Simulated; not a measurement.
System: LaF₃, space group I4/mmm (No. 139), 4 atoms in the primitive cell. The cell is scaled at fixed shape and fractional positions. At 12.57 Å³/atom, a = 3.882 Å, c = 6.670 Å (tetragonal axes). Computed with an electronic-structure code: PBE, built-in PAW, no spin polarisation, no spin-orbit coupling, 10×10×10 k mesh, 420 eV cutoff, Fermi-Dirac smearing of 0.05 eV.

At 12.57 Å³/atom the lowest conduction levels at the points plotted lie 4.88 eV (X), 4.93 eV (N), 5.02 eV (Z) and 5.17 eV (Γ) above the valence top at X.

> How does each level move from 11.81 Å³/atom to 13.32 Å³/atom?

X falls by 0.74 eV, N falls by 0.76 eV, Z falls by 0.77 eV and Γ falls by 0.84 eV. Straight lines against ln V have slopes of −6.2 eV at X, −6.3 eV at N, −6.5 eV at Z and −7.0 eV at Γ.

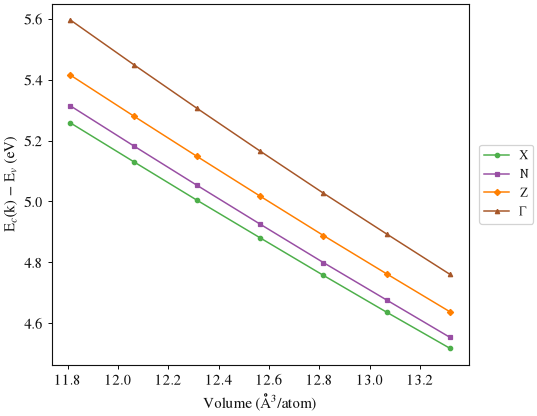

Lowest conduction level at each named k point, counted from the valence-band top at X. In reduced coordinates of the cell that was run, X is (0, 0, 0.5), N is (0, 0.5, 0) and Z is (0.5, 0.5, −0.5).

| volume | X (eV) | N (eV) | Z (eV) | Γ (eV) |
| --- | --- | --- | --- | --- |
| 11.81 Å³/atom | 5.26 | 5.31 | 5.41 | 5.60 |
| 12.06 Å³/atom | 5.13 | 5.18 | 5.28 | 5.45 |
| 12.31 Å³/atom | 5.00 | 5.05 | 5.15 | 5.31 |
| 12.57 Å³/atom | 4.88 | 4.93 | 5.02 | 5.17 |
| 12.82 Å³/atom | 4.76 | 4.80 | 4.89 | 5.03 |
| 13.07 Å³/atom | 4.64 | 4.68 | 4.76 | 4.89 |
| 13.32 Å³/atom | 4.52 | 4.55 | 4.64 | 4.76 |

Spin-orbit coupling is left out, which matters for La. Semilocal functionals put the empty 4f levels of La too low. LDA, GGA and most meta-GGA functionals understate gaps. Most measured crystals of this composition in the Crystallography Open Database have another space group (No. 165).

Timing: 7 timed runs behind this (PBE single point; inputs of 4 atoms) needed 4.7 to 7 s of wall time each (median 5.4 s), on 2 threads of Intel Xeon at 2.5 GHz (Skylake/Cascade Lake). Launch command: `dft run input.yaml --threads 2 --pin off --max-ram 5120MiB --backend cpu --events-out ev --progress --plain --runs-dir out`. The hosts were shared with other jobs. The program was a development build.
